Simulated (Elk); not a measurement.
System: Cu₃N, space group Pm-3m (No. 221).

Input of the run:
```
tasks
  0

xctype
  22

rgkmax
  10.0

gmaxvr
  20.0

lmaxapw
  10

lmaxo
  8

nrmtscf
  1.5

nxlo
  2

lorbcnd
  .true.

nempty
  8

epspot
  1e-06

epsengy
  1e-05

maxscl
  120

stype
  3

swidth
  0.001837466

tforce
  .true.

sppath
  './'

avec
  7.19418735645 0.00000000000 0.00000000000
  0.00000000000 7.19418735645 0.00000000000
  0.00000000000 0.00000000000 7.19418735645

atoms
  2
  'Cu.in'
  3
  0.0000000000 0.0000000000 0.5000000000   0.000 0.000 0.000
  0.0000000000 0.5000000000 0.0000000000   0.000 0.000 0.000
  0.5000000000 0.0000000000 0.0000000000   0.000 0.000 0.000
  'N.in'
  1
  0.0000000000 0.0000000000 0.0000000000   0.000 0.000 0.000

ngridk
  7 7 7
```

Run as:
```bash
OMP_NUM_THREADS=8 elk
```

How it was computed, with Elk 11.2.3 (patched build): all-electron LAPW DFT, no spin polarisation; energies at scaled volumes of the given cell, shape and fractions fixed, counted from the fit's minimum, third-order Birch-Murnaghan fit. Level: PBEsol.

- k mesh: 7×7×7
- occupations: Fermi–Dirac
- smearing width: 0.05 eV
- potentials: APW+lo converged
- program settings: rgkmax 10

Describe the result: the energy against volume. The volume takes the values 12.97, 13.24, 13.52, 13.79, 14.07, 14.35, 14.62 Å³/atom.

A third-order Birch–Murnaghan fit gives V0 = 13.34 Å³/atom, B0 = 136 GPa and B′ = 4.9. The energy is 4.61 meV/atom at volume 12.97 Å³/atom and 43.82 meV/atom at 14.62 Å³/atom; the lowest computed point is at volume 13.24 Å³/atom (0.27 meV/atom).

```json
{"volume (Å³/atom)": "12.97", "energy (meV/atom)": "4.61"}
{"volume (Å³/atom)": "13.24", "energy (meV/atom)": "0.27"}
{"volume (Å³/atom)": "13.52", "energy (meV/atom)": "1.02"}
{"volume (Å³/atom)": "13.79", "energy (meV/atom)": "6.23"}
{"volume (Å³/atom)": "14.07", "energy (meV/atom)": "15.38"}
{"volume (Å³/atom)": "14.35", "energy (meV/atom)": "28.03"}
{"volume (Å³/atom)": "14.62", "energy (meV/atom)": "43.82"}
```

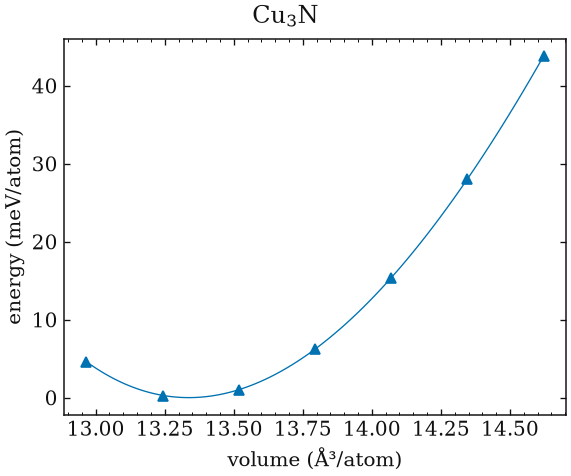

The PBEsol equation of state behind this (4 atoms in its input) took 14 min (wall time) on 8 threads of Arm Neoverse V1. The host was shared with other jobs.
